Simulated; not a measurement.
The input:

```
crystal:
  lattice:
    - [-3.3227451987, 3.3227451987, 3.0072237606]
    - [3.3227451987, -3.3227451987, 3.0072237606]
    - [3.3227451987, 3.3227451987, -3.0072237606]
  atoms:
    - { symbol: Hf, position: [0.75, 0.25, 0.5] }
    - { symbol: Hf, position: [0.0, 0.0, 0.0] }
    - { symbol: Si, position: [0.25, 0.75, 0.5] }
    - { symbol: Si, position: [0.5, 0.5, 0.0] }
    - { symbol: O, position: [0.1347369477, 0.3189317715, 0.8158051761] }
    - { symbol: O, position: [0.0689317715, 0.7531265954, 0.6841948239] }
    - { symbol: O, position: [0.5031265954, 0.3189317715, 0.1841948239] }
    - { symbol: O, position: [0.0689317715, 0.3847369477, 0.3158051761] }
    - { symbol: O, position: [0.6152630523, 0.9310682285, 0.6841948239] }
    - { symbol: O, position: [0.6810682285, 0.8652630523, 0.1841948239] }
    - { symbol: O, position: [0.2468734046, 0.9310682285, 0.3158051761] }
    - { symbol: O, position: [0.6810682285, 0.4968734046, 0.8158051761] }
basis:
  ecutwfc: 420
kpoints:
  mp_grid: { grid: [6, 6, 6] }
  band_path:
    path:
      - [[0.0, 0.0, 0.0], [0.0, 0.0, 0.5], [-0.5, 0.5, 0.5], [0.0, 0.0, 0.0], [0.45477523, 0.45477523, -0.45477523]]
      - [[-0.45477523, 0.54522477, 0.45477523], [-0.5, 0.5, 0.5]]
      - [[0.0, 0.0, 0.5], [0.25, 0.25, 0.25], [0.0, 0.5, 0.0], [0.0, 0.0, 0.0]]
    npoints: 10
hamiltonian:
  xc: pbe
scf:
  occupations: { method: gaussian, width: 0.02 }
output:
  forces: true
  stress: true
  eigenvalues: true
  populations: true
  dos: { projected: true, de: 0.02 }
  bader: false
  write_density: true
  write_potential: true
  elf: true
  volumetric_format: npy
magnetization:
  noncollinear: true
  spin_orbit: true
```

Command:
```bash
dft run input.yaml --threads 2 --pin off --max-ram 5120MiB --backend cpu --events-out ev --progress --plain --runs-dir out
```

What will the band structure look like? The path is Γ–X–M–Γ–Z|Z0–M|X–P–N–Γ.

An insulator. The gap along this path is 5.30 eV and indirect, from the valence-band top at Γ to the conduction-band bottom between P and N; the smallest direct gap is 5.65 eV, at Γ. The top valence band spans 0.9 eV and the lowest conduction band 0.7 eV. The direct gaps are 5.88 eV at X, 5.65 eV at Γ and 5.78 eV at P.

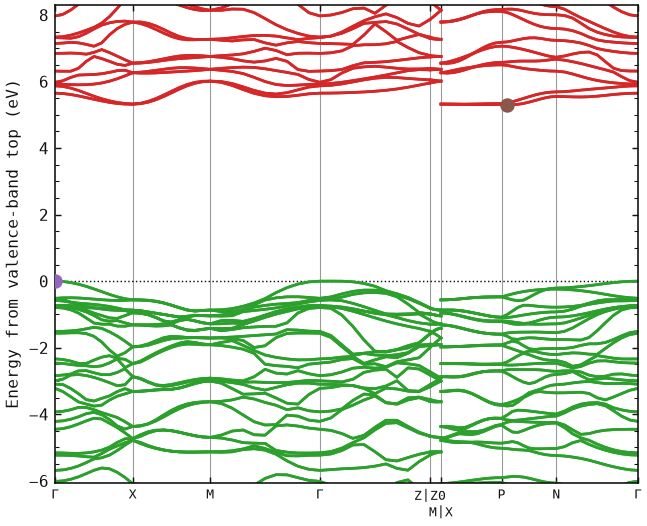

Band structure. Energies are counted from the top of the valence band.

The PBE single point with spin-orbit coupling behind this (12 atoms in its input) took 6 min of wall time on 2 threads of Arm Neoverse V1, with a peak memory of 2.1 GiB. The host was shared, so the time is rough. The program was a development build.
